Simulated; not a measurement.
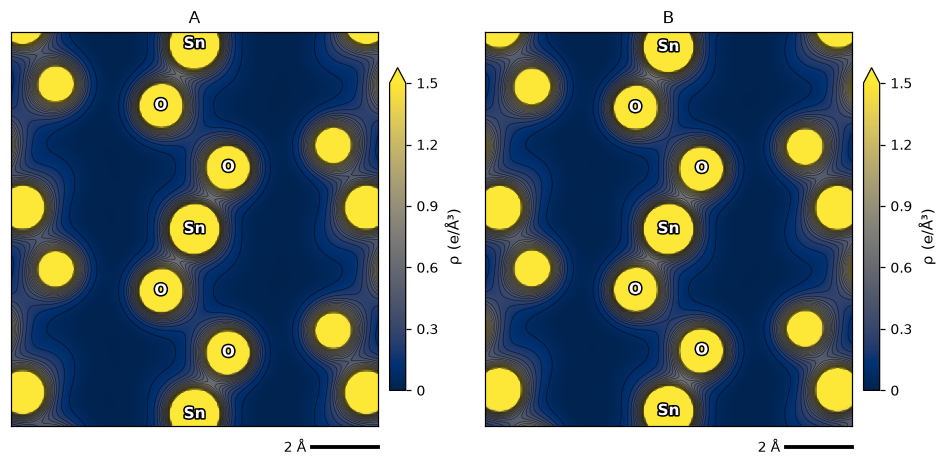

SnO₂. The valence charge density (pseudo) of two cells that differ in size, on the (110) plane of each (indices in the axes of the calculation cell), at one length scale and on one colour scale; one has 14.6 and the other 15.4 Å³ an atom.

Level of theory: DFT PBE+D3(BJ), scalar-relativistic, plane waves, PAW.

Core electrons are frozen (PAW), and the valence fields are smoothed inside the atomic spheres.

The larger cell:

```xyz
6
Lattice="3.2112 0.0000 0.0000 -1.6056 2.7810 0.0000 0.0000 0.0000 10.3331" Properties=species:S:1:pos:R:3 pbc="T T T"
Sn    2.8355    0.0000    5.1665
Sn    0.3756    0.0000    0.0000
O     1.2252    0.9270    4.1517
O     1.9860    0.9270    1.0148
O    -0.3804    1.8540    6.1813
O     0.3804    1.8540    9.3183
```

The smaller cell: a = 3.158 Å, b = 3.158 Å, c = 10.161 Å, α = 90.00°, β = 90.00°, γ = 120.00°.

Question: Which is the denser cell? Describe the effect of the change.

Answer: Panel B is the smaller cell, by 5 % in volume. From the larger cell to the smaller, the shortest Sn–O contact goes from 2.11 to 2.07 Å, and the density at its midpoint from 0.62 to 0.66 e/Å³; the pressure goes from −0.1 to 8 GPa; the Kohn–Sham gap goes from 2.1 eV to 2.5 eV.

Of two timed runs behind this (PBE+D3(BJ) single point; inputs of 6 atoms), the shorter took 32 s of wall time and the longer 33 s, on 2 threads of Arm Neoverse V1. Launch command: `dft run input.yaml --threads 2 --pin off --max-ram 4096MiB --backend cpu --events-out ev --progress --plain --runs-dir out`. The hosts were shared with other jobs. The program was a development build.
